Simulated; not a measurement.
The calculation's input:

```
crystal:
  lattice:
    - [3.639, 0.0, 0.0]
    - [-1.8195, 3.1514664444, 0.0]
    - [0.0, 0.0, 5.868]
  atoms:
    - { symbol: Sn, position: [0.0, 0.0, 0.0] }
    - { symbol: S, position: [0.6666666667, 0.3333333333, 0.75] }
    - { symbol: S, position: [0.3333333333, 0.6666666667, 0.25] }
hamiltonian:
  xc: lda
  pseudopotentials: { kind: paw }
kpoints:
  mp_grid: { grid: [8, 8, 5] }
  band_path:
    path:
      - [[0.0, 0.0, 0.0], [0.5, 0.0, 0.0], [0.3333333333, 0.3333333333, 0.0], [0.0, 0.0, 0.0], [0.0, 0.0, 0.5], [0.5, 0.0, 0.5], [0.3333333333, 0.3333333333, 0.5], [0.0, 0.0, 0.5]]
      - [[0.5, 0.0, 0.5], [0.5, 0.0, 0.0]]
      - [[0.3333333333, 0.3333333333, 0.0], [0.3333333333, 0.3333333333, 0.5]]
    npoints: 14
scf:
  occupations: { method: fermi_dirac, width: 0.05 }
  n_extra_bands: 7
output:
  forces: true
  stress: true
  eigenvalues: true
  fatbands: false
  write_density: true
  write_potential: true
  elf: true
  volumetric_format: npy
```

Run with:

```sh
dft run input.yaml --threads 2 --pin off --max-ram 5632MiB --backend cpu --events-out ev --progress --plain --runs-dir out
```

Below, planes, directions and counts refer to the conventional cell (a = 3.64 Å, b = 3.64 Å, c = 5.87 Å, α = 90.00°, β = 90.00°, γ = 120.00°).

Space group P-3m1.

Method: Kohn-Sham DFT of a periodic cell, LDA, built-in PAW.

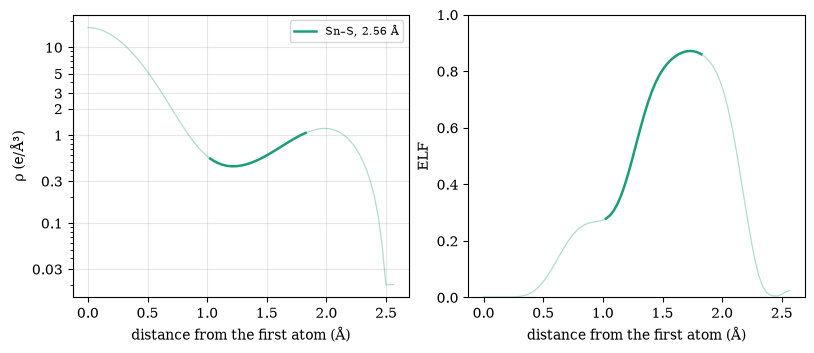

SnS2. Valence charge density (pseudo) and electron localisation function along straight lines between neighbouring atoms. Thin, pale parts lie inside the atomic spheres.

The density is the valence pseudo-density of a PAW calculation; it isn't the true density close to the nuclei.

What can be read from the curves?

Sn–S (2.56 Å): the density is about 0.45 e/Å³ at the midpoint; the ELF peaks at about 0.85 in the valence shell of S, 0.8 Å from its nucleus, and is about 0.55 at the midpoint.

The LDA band structure behind this (3 atoms in its input) took 8.6 s on 2 threads of Intel Xeon at 2.5 GHz (Skylake/Cascade Lake), with a peak memory of 0.38 GiB. The host was shared with other jobs. The program was a development build.
